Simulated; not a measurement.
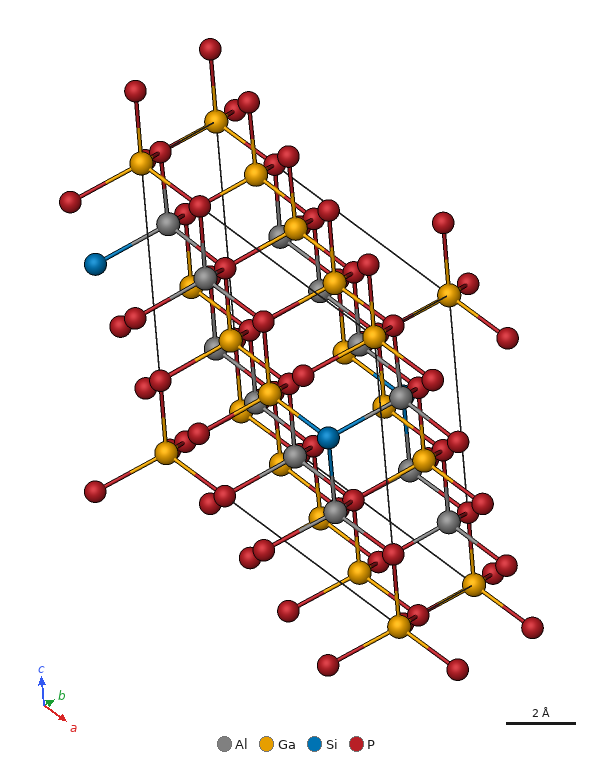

This ball-and-stick model is shown slightly off an axis. Lines trace the edges of the simulation cell. A few atoms beyond the faces are included.

The composition is Al8Ga8SiP15.

### What is the coordination of P?

Each P has two Al and two Ga in a tetrahedral arrangement (about 2.4 Å to Al, 2.4 Å to Ga).

### Describe the bonded network.

The bonds build a three-dimensional framework.

The structure was taken from a structure listed in the Materials Project, repeated into a supercell with a point defect put in. The atoms were relaxed in a fixed cell with the program, DFT PBE, scalar-relativistic, plane waves, PAW.

Timing: a run of the PBE relaxation behind this (32 atoms in its input) took 86 s on 4 threads of Arm Neoverse V2, with a peak memory of 2.1 GiB. The host was shared with other jobs. The program was a development build.
